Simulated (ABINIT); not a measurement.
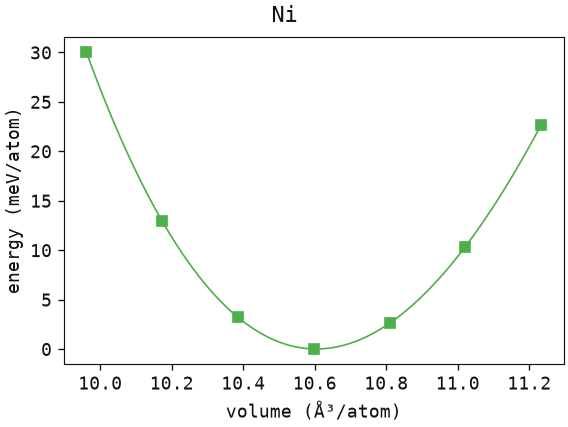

Figure. Energy against volume for Ni, space group Im-3m (No. 229).

A third-order Birch–Murnaghan fit gives V0 = 10.60 Å³/atom, B0 = 218 GPa and B′ = 4.9. The energy is 30.03 meV/atom at volume 9.96 Å³/atom and 22.66 meV/atom at 11.23 Å³/atom; the lowest computed point is at volume 10.60 Å³/atom (−0.01 meV/atom).

How it was computed, with ABINIT 10.8.3: plane-wave DFT, collinear spins; energies at scaled volumes of the given cell, shape and fractions fixed, counted from the fit's minimum, third-order Birch-Murnaghan fit. Level: r2SCAN, collinear spin.

k mesh 9×9×9; occupations Fermi–Dirac; smearing width 0.05 eV; potentials JTH PAW PBE v2.0; wave cutoff 1333 eV; program settings ecut fine grid 2000.04 eV.

Cell as given: a = 2.397 Å, b = 2.397 Å, c = 2.397 Å, α = 109.47°, β = 109.47°, γ = 109.47°; 1 atom.

Keep in mind: coarse k mesh; pressures at fixed basis lie under the slope of the energies.

Timing: the r2SCAN equation of state behind this took 4.6 min (wall time) on 4 MPI ranks of Intel Xeon Platinum 8488C (Sapphire Rapids). Launch command: `mpirun --bind-to none -np 4 abinit run.abi > log 2>&1`. The host was shared with other jobs, which can slow a run.
